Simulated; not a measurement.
A periodic structure is given below.

Space group R-3m:H (No. 166). a = 3.922 Å, b = 3.922 Å, c = 19.651 Å, α = 90.00°, β = 90.00°, γ = 120.00°
| atom | site | symmetry | x | y | z |
| --- | --- | --- | --- | --- | --- |
| Ag | 3b | -3m | 0.3333 | 0.6667 | 0.1667 |
| As | 3a | -3m | 0.0000 | 0.0000 | 0.0000 |
| Se | 6c | 3m | 0.0000 | 0.0000 | 0.2543 |

**Before looking at a picture, describe the arrangement of atoms.**

The material is AgAsSe₂. The atoms follow space group R-3m (No. 166); the Bravais lattice is rhombohedral (trigonal R). Prototype: α-NaFeO₂ type. Cell content 3 Ag, 3 As, 6 Se; Z = 3. By contacts within bonding range, the coordination numbers are Ag 6, As 6 and Se 6.

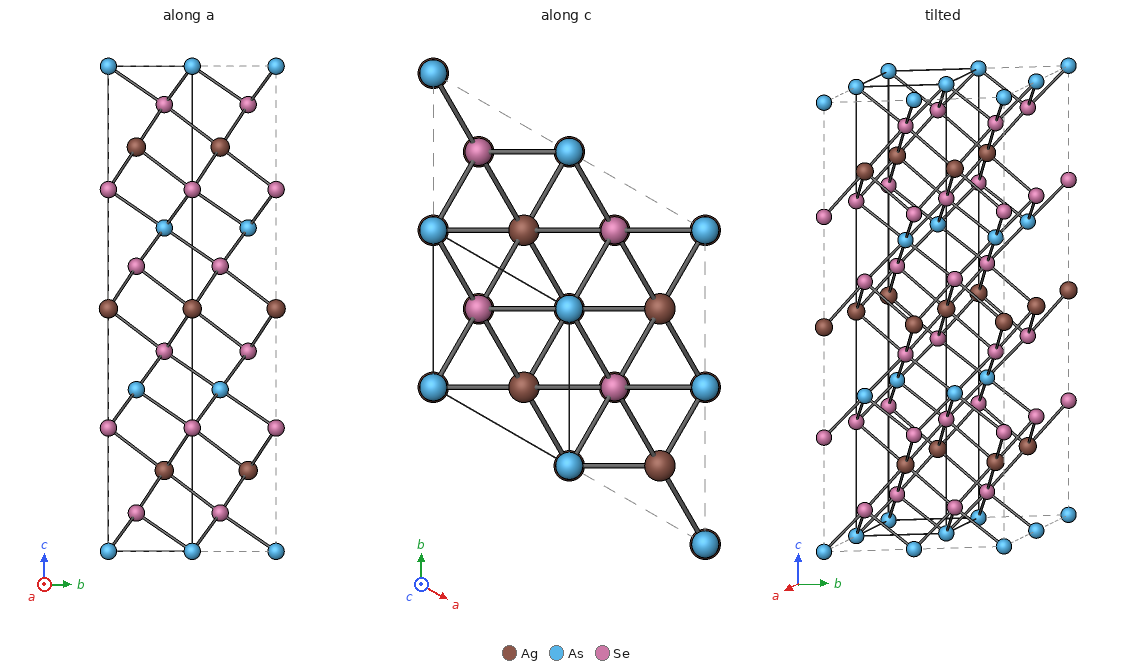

The figure gives a ball-and-stick picture of the atoms, viewed along the a axis, along the c axis and slightly off an axis. One conventional unit cell is drawn solid; the view covers 2×2×1 cells. Colours: silver brown, arsenic blue, selenium pink.

The structure was taken from a structure as deposited in the Crystallography Open Database. Earlier steps of the study may have refined or changed the cell and positions. A calculation with the program used it as input.

Cost: the run behind this (4 atoms in its input, 2 SCF iterations) needed 43 s of wall time on one thread of Intel Xeon 6975P-C (Granite Rapids). The command was `dft run input.yaml --threads 1 --pin off --max-ram 2560MiB --backend cpu --events-out ev --progress --plain --runs-dir out`. The host was shared, and the program was a development build.
